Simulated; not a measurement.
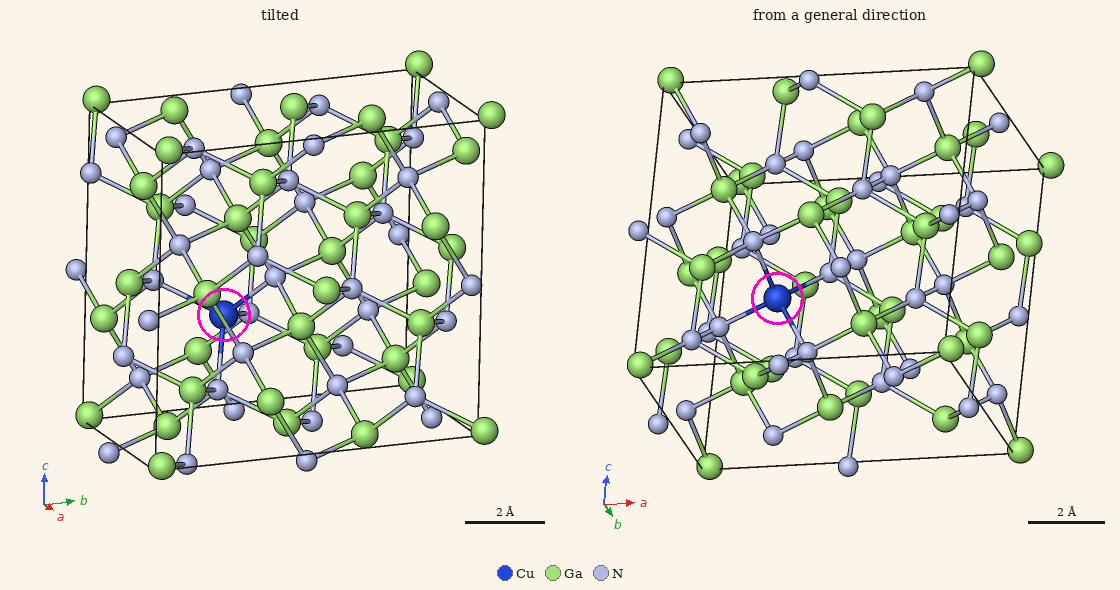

View slightly off an axis and from a general direction, drawn as a ball-and-stick model. Thin lines show the supercell, with boundary atoms drawn in all their periodic places. The host is GaN, in a cell of 48 sites, and the cell is neutral. A ring marks the defect's site.

**Identify the point defect.**

Copper on a gallium site (a substitutional impurity). It is bonded to four N in a tetrahedral arrangement at about 2.0 Å.

Method used: unnamed code, DFT PBE, scalar-relativistic, plane waves, PAW. It ran with wavefunction cutoff 420 eV, k-grid 2×2×2, Gaussian smearing of 0.01 eV, collinear spins.

**Does the defective cell carry a moment?**

Yes, a net moment of 2.0 μB per cell in this solution.

The atoms were relaxed in the host's cell with DFT PBE, scalar-relativistic, plane waves, PAW.

A run of the PBE relaxation behind this (48 atoms in its input) took 2.3 min of wall time on 4 threads of Arm Neoverse V1, with a peak memory of 3.1 GiB. The machine was shared, and the program was a development build.
